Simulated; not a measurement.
**Band-structure calculation of ZrPbO₃ (part 1 of 2)**

The run: band-structure calculation of ZrPbO₃ (Pbam, 40 atoms in the cell). Method and program: DFT r2SCAN, scalar-relativistic, plane waves, PAW, no spin polarisation.

The structure derives from an entry of the Crystallography Open Database.

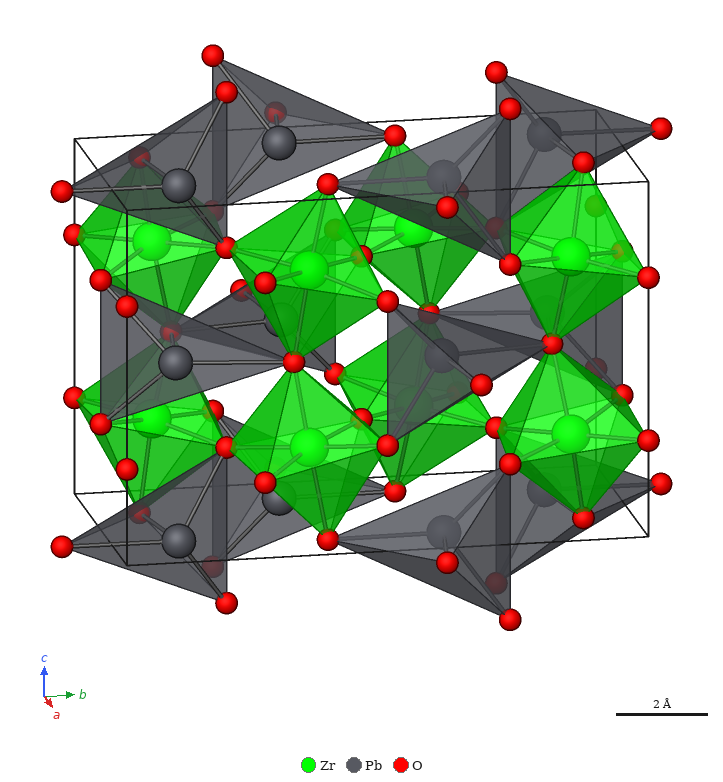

Figure 1. The structure as given in the input (polyhedral view of the cell of the calculation, seen slightly off an axis; polyhedra are completed across the faces of the cell). An atom can appear more than once, as a periodic image.

Summary:

- outcome: converged
- space group (tolerance 0.01 Å): Pbam (55)
- electrons treated: 352
- free energy: −142619.0697 eV
- Fermi energy: 11.460 eV
- gap on the k-point mesh: 3.20 eV
- gap on the band path: 3.20 eV
- pressure: 2.32 GPa
- largest force (length of the vector): 0.050 eV/Å
- hardware: 8 threads of Intel Xeon @ 2.50GHz (Skylake/Cascade Lake), 189 GiB of memory available, shared host
- wall time: 7.5 min (CPU time 58 min)
- peak memory: 17 GiB

Notes:

Spin–orbit coupling is left out, which matters for Pb.

Input:
```yaml
crystal:
  lattice:
    - [5.8754281281, 0.0, 0.0]
    - [0.0, 11.7698938885, 0.0]
    - [0.0, 0.0, 8.1765102541]
  atoms:
    - { symbol: Zr, position: [0.2414758693, 0.1242662897, 0.2503119354] }
    - { symbol: Zr, position: [0.7585241307, 0.8757337103, 0.2503119354] }
    - { symbol: Zr, position: [0.7414758693, 0.3757337103, 0.7496880646] }
    - { symbol: Zr, position: [0.2585241307, 0.6242662897, 0.7496880646] }
    - { symbol: Zr, position: [0.7585241307, 0.8757337103, 0.7496880646] }
    - { symbol: Zr, position: [0.2414758693, 0.1242662897, 0.7496880646] }
    - { symbol: Zr, position: [0.2585241307, 0.6242662897, 0.2503119354] }
    - { symbol: Zr, position: [0.7414758693, 0.3757337103, 0.2503119354] }
    - { symbol: Pb, position: [0.7085322312, 0.1285167567, 0.0] }
    - { symbol: Pb, position: [0.2914677688, 0.8714832433, 0.0] }
    - { symbol: Pb, position: [0.2085322312, 0.3714832433, 0.0] }
    - { symbol: Pb, position: [0.7914677688, 0.6285167567, 0.0] }
    - { symbol: Pb, position: [0.6990707727, 0.1237022986, 0.5] }
    - { symbol: Pb, position: [0.3009292273, 0.8762977014, 0.5] }
    - { symbol: Pb, position: [0.1990707727, 0.3762977014, 0.5] }
    - { symbol: Pb, position: [0.8009292273, 0.6237022986, 0.5] }
    - { symbol: O, position: [0.300560038, 0.0943887472, 0.0] }
    - { symbol: O, position: [0.699439962, 0.9056112528, 0.0] }
    - { symbol: O, position: [0.800560038, 0.4056112528, 0.0] }
    - { symbol: O, position: [0.199439962, 0.5943887472, 0.0] }
    - { symbol: O, position: [0.2759318284, 0.1572878452, 0.5] }
    - { symbol: O, position: [0.7240681716, 0.8427121548, 0.5] }
    - { symbol: O, position: [0.7759318284, 0.3427121548, 0.5] }
    - { symbol: O, position: [0.2240681716, 0.6572878452, 0.5] }
    - { symbol: O, position: [0.0326357893, 0.2619400469, 0.2189216905] }
    - { symbol: O, position: [0.9673642107, 0.7380599531, 0.2189216905] }
    - { symbol: O, position: [0.5326357893, 0.2380599531, 0.7810783095] }
    - { symbol: O, position: [0.4673642107, 0.7619400469, 0.7810783095] }
    - { symbol: O, position: [0.9673642107, 0.7380599531, 0.7810783095] }
    - { symbol: O, position: [0.0326357893, 0.2619400469, 0.7810783095] }
    - { symbol: O, position: [0.4673642107, 0.7619400469, 0.2189216905] }
    - { symbol: O, position: [0.5326357893, 0.2380599531, 0.2189216905] }
    - { symbol: O, position: [0.5, 0.0, 0.2973583708] }
    - { symbol: O, position: [0.0, 0.5, 0.7026416292] }
    - { symbol: O, position: [0.5, 0.0, 0.7026416292] }
    - { symbol: O, position: [0.0, 0.5, 0.2973583708] }
    - { symbol: O, position: [0.0, 0.0, 0.2706815883] }
    - { symbol: O, position: [0.5, 0.5, 0.7293184117] }
    - { symbol: O, position: [0.0, 0.0, 0.7293184117] }
    - { symbol: O, position: [0.5, 0.5, 0.2706815883] }
basis:
  ecutwfc: 500
kpoints:
  mp_grid: { grid: [4, 2, 4] }
  band_path:
    path:
      - [[0.0, 0.0, 0.0], [0.5, 0.0, 0.0], [0.5, 0.5, 0.0], [0.0, 0.5, 0.0], [0.0, 0.0, 0.0], [0.0, 0.0, 0.5], [0.5, 0.0, 0.5], [0.5, 0.5, 0.5], [0.0, 0.5, 0.5], [0.0, 0.0, 0.5]]
      - [[0.5, 0.0, 0.0], [0.5, 0.0, 0.5]]
      - [[0.0, 0.5, 0.0], [0.0, 0.5, 0.5]]
      - [[0.5, 0.5, 0.0], [0.5, 0.5, 0.5]]
    npoints: 10
hamiltonian:
  xc: r2scan
scf:
  occupations: { method: gaussian, width: 0.02 }
  n_extra_bands: 100
output:
  forces: true
  stress: true
  eigenvalues: true
  populations: true
  dos: { projected: true, de: 0.02, nscf_kmesh: { grid: [6, 3, 6] } }
  bader: false
  write_density: true
  write_potential: true
  elf: true
  volumetric_format: npy
```

Launched with:
```bash
dft run input.yaml --threads 8 --pin off --max-ram 22528MiB --backend cpu --events-out ev --progress --plain --runs-dir out
```

Output:
```
scf.n_extra_bands = 100 over 176 filled bands (N_el = 352.0): the run solves 276 bands
Engine: dft, x86_64-unknown-linux-gnu
Pseudopotentials: kind: paw
Pseudopotential: Zr, paw, valence charge 12, recommended cutoff 500 eV (meta_gga), Zr.paw
Pseudopotential: Pb, paw, valence charge 14, recommended cutoff 500 eV (meta_gga), Pb.paw
Pseudopotential: O, paw, valence charge 6, recommended cutoff 500 eV (meta_gga), O.paw
Functional definition: r2SCAN
  parameter k0 = 0.174
  parameter k1 = 0.065
  parameter a1 = 4.9479
  exchange = r2scan_x(k0 = k0, k1 = k1, a1 = a1)
  correlation = r2scan_c
Crystal: 40 atoms, lattice volume = 565.432 Å³
Basis set: ecut = 500 eV, 14371 PW (Γ), exchange–correlation on 180×360×240 points (64 copies of the dense FFT grid, shifted against one another)
Bands: 276, of which v1, the nominal top of the filled ones, is band 176 counted from 1 (175 counted from 0)
Symmetry: 8 space group operations
Space group: Pbam (ITA 55), of the structure as read, at distance tolerance 8.3e-5 Å
k-points: 18 of 32
Non-local potential: Zr, projectors of the file, l = 0: 3, l = 1: 2, l = 2: 2, l = 3: 2
Non-local potential: Pb, projectors of the file, l = 0: 2, l = 1: 2, l = 2: 2, l = 3: 2
Non-local potential: O, projectors of the file, l = 0: 2, l = 1: 2, l = 2: 1
PAW form: soft (Blöchl's): semilocal exchange-correlation on the pseudo side does not see the compensation charge
PAW frozen core: Zr, regenerated for the run's functional (the file was generated under x = pbe(κ = 0.804, μ = 0.2195149727645171), c = pbe(β = 0.06672455060314922))
PAW frozen core: Pb, regenerated for the run's functional (the file was generated under x = pbe(κ = 0.804, μ = 0.2195149727645171), c = pbe(β = 0.06672455060314922))
PAW frozen core: O, regenerated for the run's functional (the file was generated under x = pbe(κ = 0.804, μ = 0.2195149727645171), c = pbe(β = 0.06672455060314922))
PAW one-centre angular grid: Zr, 590 points (default); XC on 160 Gauss nodes
PAW one-centre angular grid: Pb, 590 points (default); XC on 160 Gauss nodes
PAW one-centre angular grid: O, 302 points (default); XC on 160 Gauss nodes
Initial density: superposition of atomic densities (neutral atoms: chi_scale 0, normalization atom), corrected by the library's trained network
Initial wavefunctions: pseudopotential atomic-orbital guess
Functional: x = r2scan, c = r2scan; τ floored in thin density (d = 2e-4 eV/Å³)
SCF iter   1: F=—  HF=-142618.522571 eV  |F-HF|=—  |Δ(HF+E_count)|=         —  Δρ=1.06e-2  dr2=7.29e-1  dr2_τ=1.71e0  ethr=1.77e-3  ⟨swp⟩=6.1  Hψ=21527  notcnv=0  defer=606
preconditioner: auto → Resta (q_TF=auto, 2.521 Å⁻¹)  ε∞=2.9  [insulator: Δε(μ)=3.278 eV  Ē_g=20.693 eV  σ=0.020 eV  W_gap=1.00  n_scr=158 (ndim 8)  ℏωp=28.6 eV  f_vac=0.002  D(μ)=0.00/eV (n_scr^D=0)  ε∞_Penn≈2.9]
SCF iter   2: F=—  HF=-142619.072654 eV  |F-HF|=—  |Δ(HF+E_count)|=   5.50e-1  Δρ=5.25e-3  dr2=6.38e-2  dr2_τ=2.71e-2  ethr=2.07e-4  ⟨swp⟩=2.0  Hψ=8446  notcnv=0  defer=1669
SCF iter   3: F=—  HF=-142619.069835 eV  |F-HF|=—  |Δ(HF+E_count)|=   2.82e-3  Δρ=1.95e-3  dr2=1.32e-2  dr2_τ=1.58e-3  ethr=1.81e-5  ⟨swp⟩=2.2  Hψ=6587  notcnv=0  defer=1669
SCF iter   4: F=—  HF=-142619.069847 eV  |F-HF|=—  |Δ(HF+E_count)|=   1.20e-5  Δρ=5.37e-4  dr2=7.96e-4  dr2_τ=1.60e-4  ethr=3.76e-6  ⟨swp⟩=3.0  Hψ=6591  notcnv=0  defer=1669
SCF iter   5: F=—  HF=-142619.070023 eV  |F-HF|=—  |Δ(HF+E_count)|=   1.77e-4  Δρ=2.27e-4  dr2=2.72e-4  dr2_τ=3.63e-5  ethr=2.26e-7  ⟨swp⟩=2.0  Hψ=5826  notcnv=0  defer=1669
SCF iter   6: F=—  HF=-142619.069984 eV  |F-HF|=—  |Δ(HF+E_count)|=   3.92e-5  Δρ=6.24e-5  dr2=1.69e-5  dr2_τ=1.99e-6  ethr=7.73e-8  ⟨swp⟩=2.0  Hψ=5517  notcnv=0  defer=1669
SCF iter   7: F=—  HF=-142619.069668 eV  |F-HF|=—  |Δ(HF+E_count)|=   3.17e-4  Δρ=2.78e-5  dr2=4.38e-6  dr2_τ=3.16e-7  ethr=4.79e-9  ⟨swp⟩=2.0  Hψ=6720  notcnv=0  defer=1669
SCF iter   8: F=—  HF=-142619.069667 eV  |F-HF|=—  |Δ(HF+E_count)|=   4.48e-7  Δρ=1.16e-5  dr2=7.80e-7  dr2_τ=3.64e-8  ethr=1.24e-9  ⟨swp⟩=2.0  Hψ=4745  notcnv=0  defer=1669
SCF iter   9: F=-142619.069667 eV  HF=-142619.069667 eV  |F-HF|=3.80e-8  |Δ(HF+E_count)|=   1.15e-7  Δρ=3.53e-6  dr2=7.10e-8  dr2_τ=3.36e-9  ethr=2.84e-11  ⟨swp⟩=18.4  Hψ=47181  notcnv=0
SCF 1 converged in 9 iterations: F = -142619.069667 eV  dr2 = 7.10e-8
  greatest PAW one-centre occupation: 0.991 electrons in one spin orbital (limit 2), on the Zr atom at site 5 (counted from 0), in its partial waves of l = 1
NSCF: frozen V_eff on 124 k-points
NSCF: frozen V_eff on 32 k-points
SCF converged after 9 iterations
Free energy (F): -142619.069667 eV
Harris-Foulkes:  -142619.069667 eV  (|F-HF|=3.80e-8)
Internal energy: -142619.069667 eV  (E = F + TS)
E sigma→0 (E₀):  -142619.069667 eV
Fermi energy:    11.459535 eV
--- Per-component energies (eV) ---
  E_band       = -1176.599530
  E_kinetic    = 9213.823907
  E_local      = -20338.010936  (includes V_loc(G=0)·N_el)
  E_nonlocal   = 4544.386485
  E_hartree    = 7348.598898
  E_xc         = -4707.969458
  E_vxc        = -5428.538285  (∫ρ·V_xc dr)
  E_paw        = -111035.476274  (= ΣΔE_a)
  E_vpaw       = -4212.546173  (= ΣTr[D̂ρ^β])
  E_aug_tail   = 0.024518  (compensation charges beyond the density's cutoff)
  E_vtau       = 347.046477  (kinetic-family band-sum trace: ∫τ·v_τ [+ j·A + Jᵃ·Aᵃ] dr)
  E_ewald      = -27650.086310
  E_core_change = 5.639504  (= ΣΔE_core)
  E_smearing   = -0.000000  (= −TS)
  E_closure    = 0.000000  (closes the sum)
  Σ components = -142619.069667   (vs F -142619.069667, Δ=0.00e0)
--- Forces (eV/Å), atoms counted from 1 ---
  atom   1  Zr    -0.04570998    -0.00406632    -0.00343091
  atom   2  Zr     0.04570998     0.00406632    -0.00343091
  atom   3  Zr    -0.04570998     0.00406632     0.00343091
  atom   4  Zr     0.04570998    -0.00406632     0.00343091
  atom   5  Zr     0.04570998     0.00406632     0.00343091
  atom   6  Zr    -0.04570998    -0.00406632     0.00343091
  atom   7  Zr     0.04570998    -0.00406632    -0.00343091
  atom   8  Zr    -0.04570998     0.00406632    -0.00343091
  atom   9  Pb    -0.00168328     0.01674142     0.00000000
  atom  10  Pb     0.00168328    -0.01674142     0.00000000
  atom  11  Pb    -0.00168328    -0.01674142     0.00000000
  atom  12  Pb     0.00168328     0.01674142     0.00000000
  atom  13  Pb     0.03382120    -0.00763015     0.00000000
  atom  14  Pb    -0.03382120     0.00763015     0.00000000
  atom  15  Pb     0.03382120     0.00763015     0.00000000
  atom  16  Pb    -0.03382120    -0.00763015     0.00000000
  atom  17  O      0.04965853     0.00896719     0.00000000
  atom  18  O     -0.04965853    -0.00896719     0.00000000
  atom  19  O      0.04965853    -0.00896719     0.00000000
  atom  20  O     -0.04965853     0.00896719     0.00000000
  atom  21  O      0.01811002    -0.01556950     0.00000000
  atom  22  O     -0.01811002     0.01556950     0.00000000
  atom  23  O      0.01811002     0.01556950     0.00000000
  atom  24  O     -0.01811002    -0.01556950     0.00000000
  atom  25  O     -0.00169434     0.02152675    -0.01689233
  atom  26  O      0.00169434    -0.02152675    -0.01689233
  atom  27  O     -0.00169434    -0.02152675     0.01689233
  atom  28  O      0.00169434     0.02152675     0.01689233
  atom  29  O      0.00169434    -0.02152675     0.01689233
  atom  30  O     -0.00169434     0.02152675     0.01689233
  atom  31  O      0.00169434     0.02152675    -0.01689233
  atom  32  O     -0.00169434    -0.02152675    -0.01689233
  atom  33  O      0.00000000     0.00000000     0.02176776
  atom  34  O      0.00000000     0.00000000    -0.02176776
  atom  35  O      0.00000000     0.00000000    -0.02176776
  atom  36  O      0.00000000     0.00000000     0.02176776
  atom  37  O      0.00000000     0.00000000     0.00471362
  atom  38  O      0.00000000     0.00000000    -0.00471362
  atom  39  O      0.00000000     0.00000000    -0.00471362
  atom  40  O      0.00000000     0.00000000     0.00471362
  max |Σ_I F_I| component: 6.07e-18 eV/Å
--- Stress (GPa, compression-positive) ---
        2.166344       0.000000       0.000000
        0.000000       2.425685       0.000000
        0.000000       0.000000       2.382852
  P = ⅓ Tr σ = 2.3250 GPa (23.250 kbar)
--- Band table (eV; the first three rows and the last of 18) ---
```
